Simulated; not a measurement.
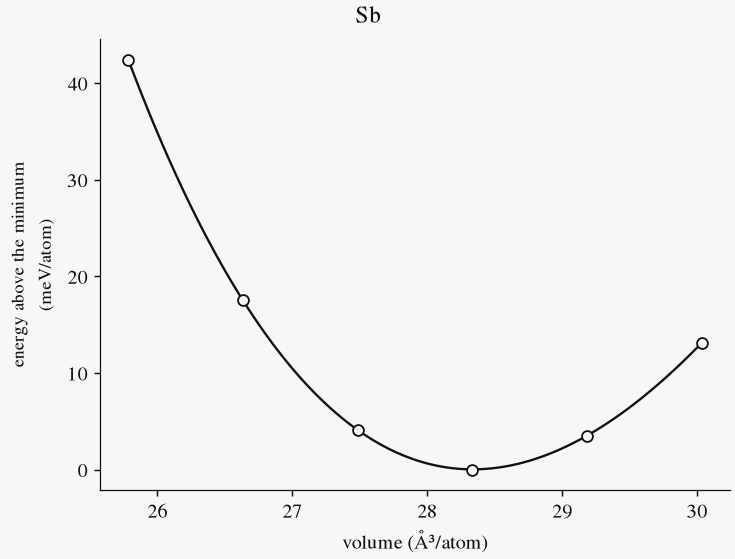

The plot gives the computed energy above the minimum against volume for Sb, space group C2/m (No. 12).

Starting cell:
```
Sb
1.0
     4.34501    0.00000   -0.31511
     0.00000    4.36015    0.00000
    -1.71017    0.00000    6.10705
Sb
4
Direct
  0.63039 0.75000 0.25779
  0.13021 0.25000 0.25750
  0.86979 0.75000 0.74250
  0.36961 0.25000 0.74221
```

How it was computed, with an electronic-structure code: third-order Birch-Murnaghan fit to density functional energies at scaled volumes of the given relaxed cell, shape and atoms relaxed at each volume (as far as symmetry leaves them free); energies count from the fitted minimum; plane waves with PAW datasets, Γ-centred k mesh. Level: PBE with D3(BJ), no spin polarisation.

wave cutoff 420 eV; k mesh 10×10×8; occupations Gaussian; smearing width 0.1 eV.

From this curve and the settings, what does the calculation give for the pressure at the same points?

The pressure falls from 5.92 GPa at volume 25.787 Å³/atom to −2.28 GPa at 30.037 Å³/atom, and changes sign near 28.34 Å³/atom.

```
volume (Å³/atom)  pressure (GPa)
          25.787            5.92
          26.637            3.54
          27.487            1.58
          28.337            0.00
          29.187           -1.29
          30.037           -2.28
```

Wall time of the runs with 4 atoms in the input, where recorded: PBE+D3(BJ) cell relaxation, 53 s; PBE+D3(BJ) fixed-volume relaxation (5 runs), 98 s to 1.9 min each. They ran on one thread (processor not recorded). This isn't a like-for-like benchmark. The program was a development build.
